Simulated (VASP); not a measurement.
## Optical-spectrum calculation of CaF2 (part 3 of 3)

Continued. System: CaF2 (Fm-3m, 3 atoms in the cell). Method: Kohn-Sham DFT of a periodic cell, PBE, VASP PAW PBE potentials, recommended, no spin polarisation (VASP 6.6.1); cutoff 520 eV, 8×8×8 k-mesh, Gaussian smearing of 0.03 eV. The structure derives from an entry of the Crystallography Open Database.

Geometry of the input (Å; fractional positions):
```
0.0000  2.7123  2.7123
2.7123  0.0000  2.7123
2.7123  2.7123  0.0000
Ca 0.0000  0.0000  0.0000
F  0.2500  0.2500  0.2500
F  0.7500  0.7500  0.7500
```

**Parts of OUTCAR, continued**
```
   100.54679     0.93674     0.93674     0.93674     0.00000    -0.00000     0.00000
   101.74378     0.93867     0.93867     0.93867     0.00000    -0.00000     0.00000
   102.94076     0.94042     0.94042     0.94042     0.00000    -0.00000     0.00000
   104.13775     0.94206     0.94206     0.94206     0.00000    -0.00000     0.00000
   105.33473     0.94361     0.94361     0.94361     0.00000    -0.00000     0.00000
   106.53172     0.94509     0.94509     0.94509     0.00000    -0.00000     0.00000
   107.72870     0.94650     0.94650     0.94650     0.00000    -0.00000     0.00000
   108.92569     0.94785     0.94785     0.94785     0.00000    -0.00000     0.00000
   110.12268     0.94914     0.94914     0.94914     0.00000    -0.00000     0.00000
   111.31966     0.95037     0.95037     0.95037     0.00000    -0.00000     0.00000
   112.51665     0.95156     0.95156     0.95156     0.00000    -0.00000     0.00000
   113.71363     0.95271     0.95271     0.95271     0.00000    -0.00000     0.00000
   114.91062     0.95381     0.95381     0.95381     0.00000    -0.00000     0.00000
   116.10760     0.95487     0.95487     0.95487     0.00000    -0.00000     0.00000
   117.30459     0.95589     0.95589     0.95589     0.00000    -0.00000     0.00000
   118.50157     0.95687     0.95687     0.95687     0.00000    -0.00000     0.00000

  frequency dependent IMAGINARY DIELECTRIC FUNCTION (independent particle, no local field effects) current-current
     E(ev)      X         Y         Z        XY        YZ        ZX
  --------------------------------------------------------------------------------------------------------------
     0.00000     4.53523     4.53523     4.53523     0.00000     0.00000    -0.00000
     1.19699     0.23052     0.23052     0.23052     0.00000     0.00000    -0.00000
     2.39397     0.12135     0.12135     0.12135     0.00000     0.00000    -0.00000
     3.59096     0.08881     0.08881     0.08881     0.00000     0.00000    -0.00000
     4.78794     0.07744     0.07744     0.07744     0.00000     0.00000    -0.00000
     5.98493     0.07910     0.07910     0.07910     0.00000     0.00000    -0.00000
     7.18191     0.10709     0.10709     0.10709     0.00000     0.00000    -0.00000
     8.37890     0.39831     0.39831     0.39831     0.00000     0.00000    -0.00000
     9.57588     1.92060     1.92060     1.92060     0.00000     0.00000     0.00000
    10.77287     4.67836     4.67836     4.67836     0.00000     0.00000     0.00000
    11.96986     2.33657     2.33657     2.33657    -0.00000     0.00000    -0.00000
    13.16684     0.80874     0.80874     0.80874    -0.00000    -0.00000     0.00000
    14.36383     0.26287     0.26287     0.26287     0.00000     0.00000     0.00000
    15.56081     0.55913     0.55913     0.55913    -0.00000    -0.00000     0.00000
    16.75780     0.57397     0.57397     0.57397    -0.00000    -0.00000    -0.00000
    17.95478     0.64551     0.64551     0.64551     0.00000     0.00000    -0.00000
    19.15177     0.69540     0.69540     0.69540    -0.00000    -0.00000    -0.00000
    20.34876     0.68680     0.68680     0.68680    -0.00000     0.00000     0.00000
    21.54574     0.65158     0.65158     0.65158    -0.00000    -0.00000     0.00000
    22.74273     2.35010     2.35010     2.35010     0.00000     0.00000    -0.00000
    23.93971     0.72135     0.72135     0.72135     0.00000     0.00000    -0.00000
    25.13670     1.58015     1.58015     1.58015     0.00000     0.00000    -0.00000
    26.33368     3.19119     3.19119     3.19119     0.00000     0.00000    -0.00000
    27.53067     2.99179     2.99179     2.99179     0.00000     0.00000    -0.00000
    28.72765     0.89010     0.89010     0.89010     0.00000     0.00000     0.00000
    29.92464     0.59680     0.59680     0.59680     0.00000    -0.00000    -0.00000
    31.12163     0.55333     0.55333     0.55333     0.00000     0.00000    -0.00000
    32.31861     0.22770     0.22770     0.22770    -0.00000    -0.00000    -0.00000
    33.51560     0.21947     0.21947     0.21947    -0.00000    -0.00000     0.00000
    34.71258     0.22987     0.22987     0.22987    -0.00000    -0.00000     0.00000
    35.90957     0.19194     0.19194     0.19194    -0.00000     0.00000    -0.00000
    37.10655     0.31236     0.31236     0.31236     0.00000     0.00000    -0.00000
    38.30354     0.22176     0.22176     0.22176     0.00000     0.00000    -0.00000
    39.50052     0.22335     0.22335     0.22335     0.00000    -0.00000    -0.00000
    40.69751     0.27032     0.27032     0.27032     0.00000     0.00000    -0.00000
    41.89450     0.26300     0.26300     0.26300     0.00000     0.00000     0.00000
    43.09148     0.21889     0.21889     0.21889    -0.00000     0.00000    -0.00000
    44.28847     0.18238     0.18238     0.18238    -0.00000    -0.00000     0.00000
    45.48545     0.16602     0.16602     0.16602     0.00000     0.00000     0.00000
    46.68244     0.12770     0.12770     0.12770     0.00000     0.00000     0.00000
    47.87942     0.21036     0.21036     0.21036     0.00000     0.00000     0.00000
    49.07641     0.10204     0.10204     0.10204    -0.00000    -0.00000     0.00000
    50.27340     0.09483     0.09483     0.09483    -0.00000    -0.00000     0.00000
    51.47038     0.10758     0.10758     0.10758    -0.00000    -0.00000    -0.00000
    52.66737     0.10446     0.10446     0.10446     0.00000     0.00000     0.00000
    53.86435     0.13471     0.13471     0.13471    -0.00000    -0.00000    -0.00000
    55.06134     0.09455     0.09455     0.09455    -0.00000     0.00000    -0.00000
    56.25832     0.09649     0.09649     0.09649    -0.00000     0.00000    -0.00000
    57.45531     0.10798     0.10798     0.10798    -0.00000     0.00000     0.00000
    58.65229     0.07416     0.07416     0.07416     0.00000    -0.00000     0.00000
    59.84928     0.07584     0.07584     0.07584    -0.00000    -0.00000     0.00000
    61.04627     0.09964     0.09964     0.09964     0.00000     0.00000    -0.00000
    62.24325     0.09378     0.09378     0.09378    -0.00000    -0.00000    -0.00000
    63.44024     0.05498     0.05498     0.05498     0.00000    -0.00000     0.00000
    64.63722     0.03637     0.03637     0.03637     0.00000     0.00000     0.00000
    65.83421     0.02138     0.02138     0.02138     0.00000    -0.00000    -0.00000
    67.03119     0.01464     0.01464     0.01464     0.00000    -0.00000     0.00000
    68.22818     0.01236     0.01236     0.01236     0.00000    -0.00000     0.00000
    69.42516     0.01306     0.01306     0.01306    -0.00000    -0.00000    -0.00000
    70.62215     0.01807     0.01807     0.01807     0.00000    -0.00000     0.00000
    71.81914     0.01657     0.01657     0.01657     0.00000     0.00000     0.00000
    73.01612     0.01126     0.01126     0.01126     0.00000     0.00000    -0.00000
    74.21311     0.00850     0.00850     0.00850     0.00000     0.00000     0.00000
    75.41009     0.01448     0.01448     0.01448    -0.00000    -0.00000    -0.00000
    76.60708     0.00920     0.00920     0.00920    -0.00000    -0.00000     0.00000
    77.80406     0.00855     0.00855     0.00855     0.00000     0.00000    -0.00000
    79.00105     0.01141     0.01141     0.01141     0.00000     0.00000    -0.00000
    80.19804     0.00670     0.00670     0.00670    -0.00000     0.00000     0.00000
    81.39502     0.01097     0.01097     0.01097     0.00000     0.00000    -0.00000
    82.59201     0.00423     0.00423     0.00423     0.00000     0.00000    -0.00000
    83.78899     0.00315     0.00315     0.00315     0.00000    -0.00000     0.00000
    84.98598     0.00181     0.00181     0.00181     0.00000     0.00000     0.00000
    86.18296     0.00107     0.00107     0.00107     0.00000    -0.00000     0.00000
    87.37995     0.00242     0.00242     0.00242     0.00000     0.00000    -0.00000
    88.57693     0.00085     0.00085     0.00085    -0.00000    -0.00000    -0.00000
    89.77392     0.00126     0.00126     0.00126    -0.00000    -0.00000     0.00000
    90.97091     0.00215     0.00215     0.00215     0.00000     0.00000     0.00000
    92.16789     0.00174     0.00174     0.00174    -0.00000    -0.00000     0.00000
    93.36488     0.00136     0.00136     0.00136     0.00000     0.00000    -0.00000
    94.56186     0.00164     0.00164     0.00164    -0.00000     0.00000     0.00000
    95.75885     0.00182     0.00182     0.00182    -0.00000     0.00000    -0.00000
    96.95583     0.00119     0.00119     0.00119     0.00000    -0.00000     0.00000
    98.15282     0.00120     0.00120     0.00120    -0.00000    -0.00000     0.00000
    99.34981     0.00051     0.00051     0.00051    -0.00000    -0.00000     0.00000
   100.54679     0.00005     0.00005     0.00005    -0.00000    -0.00000     0.00000
   101.74378     0.00003     0.00003     0.00003     0.00000    -0.00000     0.00000
   102.94076     0.00003     0.00003     0.00003     0.00000    -0.00000     0.00000
   104.13775     0.00002     0.00002     0.00002     0.00000    -0.00000     0.00000
   105.33473     0.00002     0.00002     0.00002     0.00000    -0.00000     0.00000
   106.53172     0.00002     0.00002     0.00002     0.00000    -0.00000     0.00000
   107.72870     0.00002     0.00002     0.00002     0.00000    -0.00000     0.00000
   108.92569     0.00001     0.00001     0.00001     0.00000    -0.00000     0.00000
   110.12268     0.00001     0.00001     0.00001     0.00000    -0.00000     0.00000
   111.31966     0.00001     0.00001     0.00001     0.00000    -0.00000     0.00000
   112.51665     0.00001     0.00001     0.00001     0.00000    -0.00000     0.00000
   113.71363     0.00001     0.00001     0.00001     0.00000    -0.00000     0.00000
   114.91062     0.00001     0.00001     0.00001     0.00000    -0.00000     0.00000
   116.10760     0.00001     0.00001     0.00001     0.00000    -0.00000     0.00000
   117.30459     0.00001     0.00001     0.00001     0.00000    -0.00000     0.00000
   118.50157     0.00001     0.00001     0.00001     0.00000    -0.00000     0.00000

  frequency dependent      REAL DIELECTRIC FUNCTION (independent particle, no local field effects) current-current
     E(ev)        X           Y           Z          XY          YZ          ZX
  --------------------------------------------------------------------------------------------------------------
     0.00000     2.35682     2.35682     2.35682     0.00000     0.00000    -0.00000
     1.19699     2.36799     2.36799     2.36799     0.00000     0.00000    -0.00000
     2.39397     2.40327     2.40327     2.40327     0.00000     0.00000    -0.00000
     3.59096     2.46849     2.46849     2.46849     0.00000     0.00000    -0.00000
     4.78794     2.57696     2.57696     2.57696     0.00000     0.00000    -0.00000
     5.98493     2.76019     2.76019     2.76019     0.00000     0.00000    -0.00000
     7.18191     3.12229     3.12229     3.12229     0.00000     0.00000    -0.00000
     8.37890     3.50340     3.50340     3.50340    -0.00000    -0.00000     0.00000
     9.57588     5.44893     5.44893     5.44893     0.00000     0.00000    -0.00000
    10.77287     1.79113     1.79113     1.79113    -0.00000     0.00000     0.00000
    11.96986    -0.03273    -0.03273    -0.03273    -0.00000     0.00000     0.00000
    13.16684     0.02568     0.02568     0.02568    -0.00000    -0.00000     0.00000
    14.36383     1.01735     1.01735     1.01735    -0.00000     0.00000     0.00000
    15.56081     1.31882     1.31882     1.31882    -0.00000    -0.00000     0.00000
    16.75780     1.35585     1.35585     1.35585     0.00000     0.00000     0.00000
    17.95478     1.35721     1.35721     1.35721    -0.00000     0.00000     0.00000
    19.15177     1.64427     1.64427     1.64427    -0.00000    -0.00000     0.00000
    20.34876     1.44474     1.44474     1.44474     0.00000     0.00000    -0.00000
    21.54574     1.98337     1.98337     1.98337    -0.00000    -0.00000     0.00000
    22.74273     1.73523     1.73523     1.73523    -0.00000     0.00000    -0.00000
    23.93971     1.40603     1.40603     1.40603     0.00000     0.00000    -0.00000
    25.13670     2.44429     2.44429     2.44429    -0.00000     0.00000     0.00000
    26.33368     2.48235     2.48235     2.48235     0.00000     0.00000     0.00000
    27.53067     0.01676     0.01676     0.01676    -0.00000    -0.00000     0.00000
    28.72765    -0.93110    -0.93110    -0.93110    -0.00000    -0.00000    -0.00000
    29.92464    -0.29010    -0.29010    -0.29010     0.00000    -0.00000     0.00000
    31.12163     0.05964     0.05964     0.05964    -0.00000     0.00000     0.00000
    32.31861     0.20494     0.20494     0.20494    -0.00000    -0.00000     0.00000
    33.51560     0.33012     0.33012     0.33012    -0.00000    -0.00000    -0.00000
    34.71258     0.48675     0.48675     0.48675     0.00000    -0.00000     0.00000
    35.90957     0.50678     0.50678     0.50678    -0.00000     0.00000    -0.00000
    37.10655     0.58374     0.58374     0.58374    -0.00000    -0.00000    -0.00000
    38.30354     0.55366     0.55366     0.55366     0.00000     0.00000    -0.00000
    39.50052     0.74000     0.74000     0.74000    -0.00000    -0.00000     0.00000
    40.69751     0.59805     0.59805     0.59805    -0.00000    -0.00000     0.00000
    41.89450     0.66818     0.66818     0.66818     0.00000     0.00000    -0.00000
    43.09148     0.57826     0.57826     0.57826    -0.00000    -0.00000     0.00000
    44.28847     0.65511     0.65511     0.65511    -0.00000    -0.00000     0.00000
    45.48545     0.68654     0.68654     0.68654     0.00000     0.00000     0.00000
    46.68244     0.66525     0.66525     0.66525    -0.00000    -0.00000     0.00000
    47.87942     0.68369     0.68369     0.68369    -0.00000    -0.00000     0.00000
    49.07641     0.70050     0.70050     0.70050    -0.00000    -0.00000     0.00000
    50.27340     0.73069     0.73069     0.73069    -0.00000    -0.00000     0.00000
    51.47038     0.75057     0.75057     0.75057    -0.00000    -0.00000     0.00000
    52.66737     0.76579     0.76579     0.76579    -0.00000    -0.00000     0.00000
    53.86435     0.76139     0.76139     0.76139     0.00000     0.00000    -0.00000
    55.06134     0.79285     0.79285     0.79285    -0.00000     0.00000     0.00000
    56.25832     0.77839     0.77839     0.77839    -0.00000    -0.00000     0.00000
    57.45531     0.78211     0.78211     0.78211     0.00000     0.00000     0.00000
    58.65229     0.79439     0.79439     0.79439    -0.00000    -0.00000     0.00000
    59.84928     0.79100     0.79100     0.79100     0.00000     0.00000     0.00000
    61.04627     0.80215     0.80215     0.80215     0.00000    -0.00000    -0.00000
    62.24325     0.77845     0.77845     0.77845     0.00000     0.00000     0.00000
    63.44024     0.76928     0.76928     0.76928    -0.00000     0.00000    -0.00000
    64.63722     0.78934     0.78934     0.78934    -0.00000    -0.00000     0.00000
    65.83421     0.80138     0.80138     0.80138    -0.00000    -0.00000    -0.00000
    67.03119     0.82462     0.82462     0.82462    -0.00000    -0.00000     0.00000
    68.22818     0.83691     0.83691     0.83691    -0.00000    -0.00000     0.00000
    69.42516     0.84907     0.84907     0.84907    -0.00000    -0.00000    -0.00000
    70.62215     0.84926     0.84926     0.84926    -0.00000    -0.00000    -0.00000
    71.81914     0.85850     0.85850     0.85850    -0.00000    -0.00000    -0.00000
    73.01612     0.86286     0.86286     0.86286    -0.00000    -0.00000     0.00000
    74.21311     0.86852     0.86852     0.86852    -0.00000    -0.00000     0.00000
    75.41009     0.87290     0.87290     0.87290    -0.00000    -0.00000     0.00000
    76.60708     0.87797     0.87797     0.87797    -0.00000    -0.00000    -0.00000
    77.80406     0.88223     0.88223     0.88223    -0.00000    -0.00000     0.00000
    79.00105     0.88715     0.88715     0.88715    -0.00000    -0.00000     0.00000
    80.19804     0.89390     0.89390     0.89390    -0.00000    -0.00000     0.00000
    81.39502     0.89247     0.89247     0.89247    -0.00000    -0.00000    -0.00000
    82.59201     0.89481     0.89481     0.89481    -0.00000    -0.00000     0.00000
    83.78899     0.89879     0.89879     0.89879    -0.00000    -0.00000     0.00000
    84.98598     0.90474     0.90474     0.90474    -0.00000    -0.00000     0.00000
    86.18296     0.90859     0.90859     0.90859    -0.00000    -0.00000     0.00000
    87.37995     0.91241     0.91241     0.91241    -0.00000    -0.00000     0.00000
    88.57693     0.91444     0.91444     0.91444    -0.00000    -0.00000     0.00000
    89.77392     0.91715     0.91715     0.91715    -0.00000    -0.00000     0.00000
    90.97091     0.92040     0.92040     0.92040    -0.00000    -0.00000     0.00000
    92.16789     0.92268     0.92268     0.92268    -0.00000    -0.00000     0.00000
    93.36488     0.92533     0.92533     0.92533    -0.00000    -0.00000     0.00000
    94.56186     0.92733     0.92733     0.92733    -0.00000    -0.00000     0.00000
    95.75885     0.92964     0.92964     0.92964    -0.00000    -0.00000     0.00000
    96.95583     0.93152     0.93152     0.93152    -0.00000    -0.00000     0.00000
    98.15282     0.93274     0.93274     0.93274    -0.00000    -0.00000     0.00000
    99.34981     0.93465     0.93465     0.93465    -0.00000    -0.00000     0.00000
   100.54679     0.93674     0.93674     0.93674    -0.00000    -0.00000     0.00000
   101.74378     0.93867     0.93867     0.93867    -0.00000    -0.00000     0.00000
   102.94076     0.94042     0.94042     0.94042    -0.00000    -0.00000     0.00000
   104.13775     0.94206     0.94206     0.94206    -0.00000    -0.00000     0.00000
   105.33473     0.94361     0.94361     0.94361    -0.00000    -0.00000     0.00000
   106.53172     0.94509     0.94509     0.94509    -0.00000    -0.00000     0.00000
   107.72870     0.94650     0.94650     0.94650    -0.00000    -0.00000     0.00000
   108.92569     0.94785     0.94785     0.94785    -0.00000    -0.00000     0.00000
   110.12268     0.94914     0.94914     0.94914    -0.00000    -0.00000     0.00000
   111.31966     0.95038     0.95038     0.95038    -0.00000    -0.00000     0.00000
   112.51665     0.95156     0.95156     0.95156    -0.00000    -0.00000     0.00000
   113.71363     0.95271     0.95271     0.95271    -0.00000    -0.00000     0.00000
   114.91062     0.95381     0.95381     0.95381    -0.00000    -0.00000     0.00000
   116.10760     0.95487     0.95487     0.95487    -0.00000    -0.00000     0.00000
   117.30459     0.95589     0.95589     0.95589    -0.00000    -0.00000     0.00000
   118.50157     0.95687     0.95687     0.95687    -0.00000    -0.00000     0.00000
```

**CONTCAR**
```
CaF2
   1.00000000000000
     0.0000000000000000    2.7123156406000000    2.7123156406000000
     2.7123156406000000    0.0000000000000000    2.7123156406000000
     2.7123156406000000    2.7123156406000000    0.0000000000000000
  Ca              F
     1     2
Direct
     0.0000000000000000    0.0000000000000000    0.0000000000000000
     0.2500000000000000    0.2500000000000000    0.2500000000000000
     0.7500000000000000    0.7500000000000000    0.7500000000000000

  0.00000000E+00  0.00000000E+00  0.00000000E+00
  0.00000000E+00  0.00000000E+00  0.00000000E+00
  0.00000000E+00  0.00000000E+00  0.00000000E+00
```

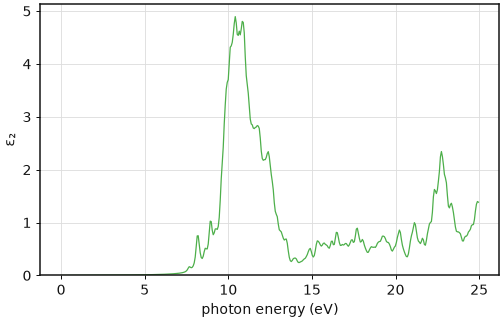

Imaginary part of the dielectric function (first component that the program prints). The highest peak, 4.9, lies at 10.41 eV.

The VASP run behind this (3 atoms in its input) took 27 s (wall time) on 2 MPI ranks of Intel Xeon Platinum 8488C (Sapphire Rapids). Launch command: `mpirun -np 2 vasp_std > vasp.out`. The host was shared with other jobs.
